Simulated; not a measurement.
## Run report: Ta₁₆N, nudged elastic band (part 2 of 2)

The same run, continued: Ta₁₆N (defect cell, 17 atoms in the cell); DFT PBE, scalar-relativistic, plane waves, PAW, no spin polarisation; cutoff 420 eV, 4×4×4 k-mesh, Gaussian smearing of 0.1 eV. The structure derives from a Materials Project entry. It belongs to a series of runs on one base structure; here: climbing-image band for the jump of N by 1.66 A.

Geometry of the input (Å; fractional positions):
```
6.6381  0.0000  0.0000
0.0000  6.6381  0.0000
0.0000  0.0000  6.6381
Ta -0.0450  -0.0000  0.0000
Ta 0.5450  0.0000  0.0000
Ta -0.0011  0.5000  0.0000
Ta -0.0011  -0.0000  0.5000
Ta 0.2500  0.2419  0.2418
Ta 0.5011  0.5000  -0.0000
Ta 0.5011  -0.0000  0.5000
Ta 0.7500  0.2608  0.2608
Ta 0.0090  0.5000  0.5000
Ta 0.2500  0.7582  0.2418
Ta 0.2500  0.2418  0.7582
Ta 0.4910  0.5000  0.5000
Ta 0.7500  0.7392  0.2608
Ta 0.7500  0.2608  0.7392
Ta 0.2500  0.7582  0.7582
Ta 0.7500  0.7392  0.7392
N  0.2500  0.0000  0.0000
```

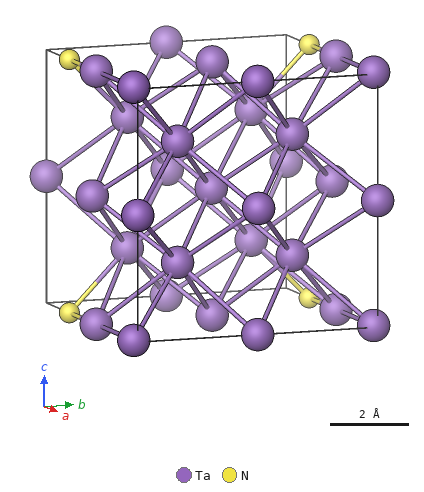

*The input geometry (ball-and-stick view of the cell of the calculation, seen slightly off an axis).*

Output, continued:
```
  k-point 0: bands = ["-48.5601", "-48.5358", "-48.5275", "-48.5244", "-48.4419", "-48.4124", "-48.4110", "-48.3971", "-48.2867", "-48.2604", "-48.2602", "-48.2462", "-48.1823", "-48.1507", "-48.1506", "-48.1143", "-15.8106", "-15.5886", "-15.5481", "-15.5455", "-15.5148", "-15.4966", "-15.4072", "-15.2910", "-15.2698", "-15.2609", "-15.2304", "-15.2049", "-15.1934", "-15.1612", "-15.1360", "-15.0894", "-15.0582", "-15.0491", "-15.0126", "-15.0043", "-14.9855", "-14.9363", "-14.9268", "-14.9103", "-14.8885", "-14.8705", "-14.8281", "-14.8127", "-14.7773", "-14.7709", "-14.7548", "-14.7456", "-14.7113", "-14.6896", "-14.6761", "-14.6619", "-14.6403", "-14.6196", "-14.6135", "-14.4307", "-14.4100", "-14.4057", "-14.3915", "-14.3860", "-14.3722", "-14.3636", "-14.3507", "-14.3416", "3.0127", "11.2845", "12.2061", "12.4628", "12.4951", "14.3400", "14.3643", "14.3723", "14.4790", "14.5089", "14.7850", "14.9005", "15.0325", "15.1449", "15.2143", "15.4051", "15.5548", "15.9590", "16.3250", "16.8381", "16.9050", "17.0232", "17.0807", "17.1667", "17.2487", "17.2597", "17.2838", "17.3927", "17.4369", "17.5455", "17.5999", "17.7108", "17.7763", "18.0120", "18.2382", "18.7144", "18.9164", "19.0329", "19.1657", "19.2445", "19.3718", "19.4123", "19.4502", "19.5694", "19.5931", "19.6711", "19.7331", "19.8311", "19.8896", "19.9618", "19.9843", "20.0672", "20.2773", "20.3506", "20.7013", "20.9023", "21.0460", "21.5756", "21.8252", "22.0862", "22.1317", "22.2346", "22.2729", "22.3984"]
  k-point 1: bands = ["-48.5570", "-48.5374", "-48.5274", "-48.5250", "-48.4435", "-48.4127", "-48.4110", "-48.3966", "-48.2855", "-48.2603", "-48.2602", "-48.2488", "-48.1795", "-48.1507", "-48.1506", "-48.1153", "-15.7562", "-15.5603", "-15.4846", "-15.4663", "-15.4376", "-15.4271", "-15.4056", "-15.3567", "-15.3251", "-15.3072", "-15.3036", "-15.2803", "-15.2666", "-15.2177", "-15.2042", "-15.1616", "-15.0928", "-15.0827", "-15.0268", "-14.9870", "-14.9512", "-14.9352", "-14.9211", "-14.8802", "-14.8755", "-14.8548", "-14.8407", "-14.8177", "-14.7942", "-14.7422", "-14.7305", "-14.7236", "-14.6976", "-14.6562", "-14.6009", "-14.5869", "-14.5750", "-14.5632", "-14.5220", "-14.4914", "-14.4397", "-14.4334", "-14.4208", "-14.4150", "-14.4104", "-14.3853", "-14.3786", "-14.3608", "3.0197", "11.6176", "12.3408", "12.5413", "12.6793", "13.3341", "14.4483", "14.5061", "14.6848", "14.7721", "15.0894", "15.1468", "15.3571", "15.4057", "15.4436", "15.4982", "15.7407", "15.8846", "16.3381", "16.4670", "16.5540", "16.6278", "17.0250", "17.2160", "17.2589", "17.3164", "17.3885", "17.4191", "17.6079", "17.6987", "17.7737", "17.7968", "17.8803", "18.1059", "18.2668", "18.3740", "18.4329", "18.4952", "18.5977", "18.7151", "18.7892", "18.8065", "18.8482", "18.9345", "18.9691", "19.2173", "19.4265", "19.5781", "19.8171", "20.1764", "20.5402", "20.5900", "20.6672", "20.7712", "20.9081", "20.9322", "21.0343", "21.5251", "21.6012", "21.6444", "21.9445", "22.0773", "22.1419", "22.4987"]
  k-point 2: bands = ["-48.5570", "-48.5374", "-48.5274", "-48.5250", "-48.4435", "-48.4127", "-48.4110", "-48.3966", "-48.2855", "-48.2603", "-48.2602", "-48.2488", "-48.1795", "-48.1507", "-48.1506", "-48.1153", "-15.7562", "-15.5603", "-15.4846", "-15.4663", "-15.4376", "-15.4271", "-15.4056", "-15.3567", "-15.3251", "-15.3072", "-15.3036", "-15.2803", "-15.2666", "-15.2177", "-15.2042", "-15.1616", "-15.0928", "-15.0827", "-15.0268", "-14.9870", "-14.9512", "-14.9352", "-14.9211", "-14.8802", "-14.8755", "-14.8548", "-14.8407", "-14.8177", "-14.7942", "-14.7422", "-14.7305", "-14.7236", "-14.6976", "-14.6562", "-14.6009", "-14.5869", "-14.5750", "-14.5632", "-14.5220", "-14.4914", "-14.4397", "-14.4334", "-14.4208", "-14.4150", "-14.4104", "-14.3853", "-14.3786", "-14.3608", "3.0197", "11.6175", "12.3408", "12.5413", "12.6793", "13.3341", "14.4483", "14.5061", "14.6848", "14.7721", "15.0894", "15.1469", "15.3571", "15.4056", "15.4436", "15.4982", "15.7407", "15.8846", "16.3381", "16.4670", "16.5540", "16.6278", "17.0250", "17.2160", "17.2589", "17.3164", "17.3885", "17.4191", "17.6079", "17.6987", "17.7736", "17.7968", "17.8803", "18.1059", "18.2668", "18.3740", "18.4329", "18.4952", "18.5977", "18.7151", "18.7892", "18.8065", "18.8482", "18.9345", "18.9691", "19.2173", "19.4265", "19.5781", "19.8171", "20.1764", "20.5402", "20.5900", "20.6672", "20.7712", "20.9081", "20.9322", "21.0343", "21.5251", "21.6012", "21.6444", "21.9445", "22.0773", "22.1419", "22.4987"]
  k-point 31: bands = ["-48.5548", "-48.5417", "-48.5288", "-48.5222", "-48.4382", "-48.4202", "-48.4114", "-48.3932", "-48.2886", "-48.2603", "-48.2583", "-48.2466", "-48.1827", "-48.1506", "-48.1486", "-48.1157", "-15.7296", "-15.5554", "-15.4973", "-15.4778", "-15.4568", "-15.4299", "-15.4018", "-15.3587", "-15.3500", "-15.3235", "-15.2933", "-15.2714", "-15.2326", "-15.2223", "-15.1996", "-15.1442", "-15.0874", "-15.0659", "-15.0419", "-15.0040", "-14.9721", "-14.9441", "-14.9282", "-14.9036", "-14.8555", "-14.8407", "-14.8251", "-14.8100", "-14.7994", "-14.7530", "-14.7107", "-14.6917", "-14.6774", "-14.6437", "-14.6276", "-14.6129", "-14.5935", "-14.5755", "-14.5384", "-14.4785", "-14.4504", "-14.4382", "-14.4242", "-14.4111", "-14.3949", "-14.3869", "-14.3710", "-14.3540", "3.0498", "11.6347", "12.2287", "12.4715", "12.6351", "13.3131", "14.4425", "14.6242", "14.6937", "14.8793", "15.1120", "15.1543", "15.2966", "15.3881", "15.4822", "15.5863", "15.7310", "15.8625", "16.1053", "16.2421", "16.4604", "16.8378", "16.9332", "17.2460", "17.2830", "17.3310", "17.3821", "17.5246", "17.6182", "17.6629", "17.8014", "17.8773", "18.0062", "18.1876", "18.2395", "18.3405", "18.4306", "18.4978", "18.5908", "18.6942", "18.7355", "18.8268", "18.8957", "18.9624", "19.0608", "19.1332", "19.3548", "19.5202", "19.7186", "20.2394", "20.3873", "20.5968", "20.7375", "20.8676", "20.9485", "20.9996", "21.1593", "21.4847", "21.5972", "21.7098", "21.8397", "22.0179", "22.2206", "22.3220"]
this run last wrote the band of iteration 5 to [file]
--- NEB band (7 images, 5 band iterations, 202 SCF iterations) ---
  forward barrier  = 1.030676 eV
  backward barrier = 1.030676 eV
  lagrangian_above_aufbau_ev (what the smearing adds, to first order; not taken off the barriers): saddle image -0.037672 eV, end points -0.044884 and -0.044884 eV
  climbing image's point = of an order that was not read
  energies are F+E_penalty+E_count in eV, relative to image 0
  image     s (Å)  Δ vs image 0  max|band force component| (eV/Å)
      0    0.0000      0.000000                                 —
      1    0.3183      0.279320                          1.189e-2
      2    0.6367      0.790009                          1.065e-2
  *   3    0.9551      1.030676                          3.517e-3
      4    1.2734      0.790009                          1.065e-2
      5    1.5918      0.279320                          1.189e-2
      6    1.9101     -0.000000                                 —
  climbing-image geometry (image 3):
  cell:  # Å, volume = 292.5070 Å³
    - [6.6381247865, 0.0, 0.0]
    - [0.0, 6.6381247865, 0.0]
    - [0.0, 0.0, 6.6381247865]
  atoms:
    - { symbol: Ta, position: [-0.0204242057530801, -8.022427230131937e-7, 0.008247347057349563] }
    - { symbol: Ta, position: [0.5204250382369716, -8.337510519213585e-7, 0.0082474291319399] }
    - { symbol: Ta, position: [0.0002378236434297111, 0.49999963754406035, 0.002560299184500189] }
    - { symbol: Ta, position: [-0.006552624303618777, -4.771247383497153e-7, 0.493721188914314] }
    - { symbol: Ta, position: [0.25000055403523, 0.2565525635230358, 0.2562786008662974] }
    - { symbol: Ta, position: [0.4997631725536563, 0.4999997111564967, 0.0025603027121738407] }
    - { symbol: Ta, position: [0.5065536552666168, -5.089389271749167e-7, 0.49372117461149495] }
    - { symbol: Ta, position: [0.7500003605581902, 0.25492604294036336, 0.2569203259825516] }
    - { symbol: Ta, position: [-0.0049261768143551, 0.49999939024808177, 0.49307954735042747] }
    - { symbol: Ta, position: [0.25000052631079706, 0.743446265178969, 0.2562790517804384] }
    - { symbol: Ta, position: [0.25000055273230887, 0.2704243459273632, 0.7417525996484501] }
    - { symbol: Ta, position: [0.5049271797266546, 0.4999995493297087, 0.4930795733039253] }
    - { symbol: Ta, position: [0.7500005163779468, 0.7450727157868963, 0.2569205701929045] }
    - { symbol: Ta, position: [0.7500004160498648, 0.2497621677849096, 0.7474397676395492] }
    - { symbol: Ta, position: [0.25000052435168457, 0.729575097747428, 0.7417526114530805] }
    - { symbol: Ta, position: [0.7500004897633592, 0.7502368507846526, 0.7474396195310948] }
    - { symbol: N, position: [0.2500003764643433, 3.134054750586382e-7, -0.1250000093604918] }
```

The last band as extended XYZ (Å, eV, eV/Å):
```
17
Lattice="6.6381 0.0000 0.0000 0.0000 6.6381 0.0000 0.0000 0.0000 6.6381" Properties=species:S:1:pos:R:3:forces:R:3 image=0 energy=-159302.06239
Ta   -0.2986    0.0000    0.0000   -0.0080   0.0001  -0.0002
Ta    3.6176    0.0000    0.0000    0.0085   0.0003  -0.0002
Ta   -0.0073    3.3191    0.0000    0.0009  -0.0002   0.0000
Ta   -0.0072   -0.0001    3.3191   -0.0004   0.0011   0.0003
Ta    1.6595    1.6054    1.6054    0.0004  -0.0034  -0.0031
Ta    3.3263    3.3190    0.0000    0.0001   0.0001   0.0001
Ta    3.3263    0.0000    3.3191    0.0006   0.0004   0.0001
Ta    4.9787    1.7310    1.7310   -0.0005  -0.0004  -0.0005
Ta    0.0598    3.3191    3.3190   -0.0025  -0.0002   0.0003
Ta    1.6596    5.0327    1.6054   -0.0001   0.0028  -0.0033
Ta    1.6595    1.6054    5.0327    0.0004  -0.0031   0.0029
Ta    3.2594    3.3191    3.3190    0.0004  -0.0009   0.0003
Ta    4.9786    4.9071    1.7310    0.0002   0.0006  -0.0012
Ta    4.9787    1.7310    4.9071   -0.0008  -0.0011   0.0006
Ta    1.6596    5.0327    5.0327   -0.0001   0.0032   0.0035
Ta    4.9786    4.9071    4.9071    0.0003   0.0006   0.0006
N     1.6595    0.0000    0.0000    0.0006   0.0000  -0.0001
17
Lattice="6.6381 0.0000 0.0000 0.0000 6.6381 0.0000 0.0000 0.0000 6.6381" Properties=species:S:1:pos:R:3:forces:R:3 image=1 energy=-159301.78307
Ta   -0.2703    0.0000    0.0301   -0.2513   0.0000  -0.1509
Ta    3.5894    0.0000    0.0301    0.2512   0.0000  -0.1509
Ta    0.0008    3.3191    0.0062   -0.0180   0.0000  -0.1104
Ta   -0.0171    0.0000    3.2911    0.0746   0.0000   0.0025
Ta    1.6595    1.6429    1.6356    0.0000  -0.2004  -0.2746
Ta    3.3183    3.3191    0.0062    0.0180   0.0000  -0.1103
Ta    3.3362    0.0000    3.2911   -0.0746   0.0000   0.0025
Ta    4.9786    1.7235    1.7318    0.0000   0.0619  -0.0296
Ta    0.0255    3.3191    3.3023    0.1345   0.0000   0.0051
Ta    1.6595    4.9952    1.6356    0.0000   0.2004  -0.2746
Ta    1.6595    1.6607    4.9813    0.0000  -0.3090   0.0990
Ta    3.2936    3.3191    3.3023   -0.1345   0.0000   0.0051
Ta    4.9786    4.9147    1.7318    0.0000  -0.0619  -0.0296
Ta    4.9786    1.7048    4.9376    0.0000   0.1352  -0.1534
Ta    1.6595    4.9774    4.9813    0.0000   0.3090   0.0990
Ta    4.9786    4.9334    4.9375    0.0000  -0.1352  -0.1534
N     1.6595    0.0000   -0.2796    0.0000   0.0000   1.2241
17
Lattice="6.6381 0.0000 0.0000 0.0000 6.6381 0.0000 0.0000 0.0000 6.6381" Properties=species:S:1:pos:R:3:forces:R:3 image=2 energy=-159301.27238
Ta   -0.2178    0.0000    0.0465   -0.3762   0.0000  -0.1078
Ta    3.5368    0.0000    0.0465    0.3762   0.0000  -0.1078
Ta    0.0041    3.3191    0.0121    0.0101   0.0000  -0.0985
Ta   -0.0319    0.0000    3.2750    0.0574   0.0000  -0.0792
Ta    1.6595    1.6848    1.6777    0.0000  -0.0832  -0.1818
Ta    3.3150    3.3191    0.0121   -0.0101   0.0000  -0.0985
Ta    3.3510    0.0000    3.2750   -0.0574   0.0000  -0.0792
Ta    4.9786    1.7112    1.7199    0.0000   0.0905  -0.0129
Ta   -0.0044    3.3191    3.2854    0.1186   0.0000  -0.0191
Ta    1.6595    4.9533    1.6777    0.0000   0.0832  -0.1818
Ta    1.6595    1.7234    4.9466    0.0000  -0.3302   0.0397
Ta    3.3234    3.3191    3.2854   -0.1186   0.0000  -0.0191
Ta    4.9786    4.9269    1.7199    0.0000  -0.0905  -0.0129
Ta    4.9786    1.6774    4.9527    0.0000   0.0922  -0.1137
Ta    1.6595    4.9147    4.9466    0.0000   0.3302   0.0397
Ta    4.9786    4.9608    4.9527    0.0000  -0.0922  -0.1137
N     1.6595    0.0000   -0.5562    0.0000   0.0000   1.1468
17
Lattice="6.6381 0.0000 0.0000 0.0000 6.6381 0.0000 0.0000 0.0000 6.6381" Properties=species:S:1:pos:R:3:forces:R:3 image=3 energy=-159301.03171
Ta   -0.1356    0.0000    0.0547   -0.0014   0.0000  -0.0020
Ta    3.4546    0.0000    0.0547    0.0014   0.0000  -0.0021
Ta    0.0016    3.3191    0.0170   -0.0035   0.0000  -0.0008
Ta   -0.0435    0.0000    3.2774    0.0001   0.0000  -0.0002
Ta    1.6595    1.7030    1.7012    0.0000  -0.0001   0.0002
Ta    3.3175    3.3191    0.0170    0.0035   0.0000  -0.0008
Ta    3.3626    0.0000    3.2774   -0.0001   0.0000  -0.0002
Ta    4.9786    1.6922    1.7055    0.0000   0.0022  -0.0018
Ta   -0.0327    3.3191    3.2731   -0.0022   0.0000   0.0018
Ta    1.6595    4.9351    1.7012    0.0000   0.0001   0.0002
Ta    1.6595    1.7951    4.9238    0.0000   0.0014   0.0020
Ta    3.3518    3.3191    3.2731    0.0022   0.0000   0.0018
Ta    4.9786    4.9459    1.7055    0.0000  -0.0022  -0.0018
Ta    4.9786    1.6580    4.9616    0.0000   0.0035   0.0008
Ta    1.6595    4.8430    4.9238    0.0000  -0.0013   0.0021
Ta    4.9786    4.9802    4.9616    0.0000  -0.0035   0.0008
N     1.6595    0.0000   -0.8298    0.0000  -0.0001   0.0000
17
Lattice="6.6381 0.0000 0.0000 0.0000 6.6381 0.0000 0.0000 0.0000 6.6381" Properties=species:S:1:pos:R:3:forces:R:3 image=4 energy=-159301.27238
Ta   -0.0639    0.0000    0.0320    0.3302   0.0000  -0.0397
Ta    3.3829    0.0000    0.0320   -0.3302   0.0000  -0.0397
Ta   -0.0178    3.3191    0.0259   -0.0922   0.0000   0.1137
Ta   -0.0253    0.0000    3.3009    0.0832   0.0000   0.1818
Ta    1.6595    1.6915    1.7036    0.0000  -0.0574   0.0792
Ta    3.3369    3.3191    0.0259    0.0922   0.0000   0.1137
Ta    3.3444    0.0000    3.3009   -0.0832   0.0000   0.1818
Ta    4.9786    1.6639    1.6932    0.0000  -0.1186   0.0191
Ta   -0.0517    3.3191    3.2586   -0.0905   0.0000   0.0129
Ta    1.6595    4.9466    1.7036    0.0000   0.0574   0.0792
Ta    1.6595    1.8773    4.9321    0.0000   0.3762   0.1078
Ta    3.3708    3.3191    3.2586    0.0905   0.0000   0.0129
Ta    4.9786    4.9742    1.6932    0.0000   0.1186   0.0191
Ta    4.9786    1.6554    4.9665    0.0000  -0.0101   0.0985
Ta    1.6595    4.7608    4.9321    0.0000  -0.3761   0.1078
Ta    4.9786    4.9827    4.9665    0.0000   0.0101   0.0985
N     1.6595    0.0000   -1.1033    0.0000  -0.0001  -1.1468
17
Lattice="6.6381 0.0000 0.0000 0.0000 6.6381 0.0000 0.0000 0.0000 6.6381" Properties=species:S:1:pos:R:3:forces:R:3 image=5 energy=-159301.78307
Ta   -0.0012    0.0000   -0.0027    0.3090   0.0000  -0.0990
Ta    3.3202    0.0000   -0.0027   -0.3090   0.0000  -0.0990
Ta   -0.0452    3.3191    0.0410   -0.1352   0.0000   0.1534
Ta    0.0166    0.0000    3.3430    0.2004   0.0000   0.2746
Ta    1.6595    1.6767    1.6875    0.0000  -0.0746  -0.0025
Ta    3.3643    3.3191    0.0410    0.1352   0.0000   0.1534
Ta    3.3024    0.0000    3.3430   -0.2004   0.0000   0.2746
Ta    4.9786    1.6340    1.6763    0.0000  -0.1345  -0.0051
Ta   -0.0639    3.3191    3.2468   -0.0619   0.0000   0.0296
Ta    1.6595    4.9614    1.6875    0.0000   0.0746  -0.0025
Ta    1.6595    1.9298    4.9485    0.0000   0.2513   0.1509
Ta    3.3830    3.3191    3.2468    0.0619   0.0000   0.0296
Ta    4.9786    5.0041    1.6763    0.0000   0.1345  -0.0051
Ta    4.9786    1.6588    4.9724    0.0000   0.0180   0.1104
Ta    1.6595    4.7083    4.9485    0.0000  -0.2512   0.1509
Ta    4.9786    4.9794    4.9724    0.0000  -0.0180   0.1103
N     1.6595    0.0000   -1.3799    0.0000  -0.0001  -1.2241
17
Lattice="6.6381 0.0000 0.0000 0.0000 6.6381 0.0000 0.0000 0.0000 6.6381" Properties=species:S:1:pos:R:3:forces:R:3 image=6 energy=-159302.06239
Ta    0.0541    0.0000   -0.0541    0.0032   0.0001  -0.0035
Ta    3.2649    0.0000   -0.0541   -0.0031  -0.0004  -0.0029
Ta   -0.0714    3.3191    0.0714    0.0006  -0.0003  -0.0006
Ta    0.0541    0.0000    3.3732    0.0028   0.0001   0.0033
Ta    1.6594    1.6667    1.6595    0.0011   0.0004  -0.0003
Ta    3.3905    3.3190    0.0715   -0.0011   0.0007  -0.0006
Ta    3.2650    0.0000    3.3732   -0.0034  -0.0004   0.0031
Ta    4.9786    1.5997    1.6596   -0.0002   0.0025  -0.0003
Ta   -0.0714    3.3191    3.2476    0.0006  -0.0002   0.0012
Ta    1.6595    4.9714    1.6595    0.0004  -0.0006  -0.0001
Ta    1.6595    1.9582    4.9786    0.0001   0.0081   0.0002
Ta    3.3905    3.3190    3.2476   -0.0004   0.0005   0.0005
Ta    4.9786    5.0382    1.6595   -0.0009  -0.0004  -0.0003
Ta    4.9786    1.6669    4.9786   -0.0002  -0.0009   0.0000
Ta    1.6595    4.6801    4.9786    0.0003  -0.0086   0.0002
Ta    4.9786    4.9713    4.9786    0.0001  -0.0001  -0.0001
N     1.6596    0.0001   -1.6595    0.0000  -0.0006   0.0001
```

Key numbers:

- outcome: converged
- highest image above the start: 1.031 eV
- highest image above the end: 1.031 eV
- electrons treated: 213
- wall time: 28 min (CPU time 74 min)
- peak memory: 4.6 GiB

Remarks:

Spin–orbit coupling is left out, which matters for Ta. The cell holds an odd number of electrons but the run has no spin polarisation. The order of the saddle point was not checked.

Hardware: 4 threads of Arm Neoverse V1. The host was shared with other jobs. The program was a development build.
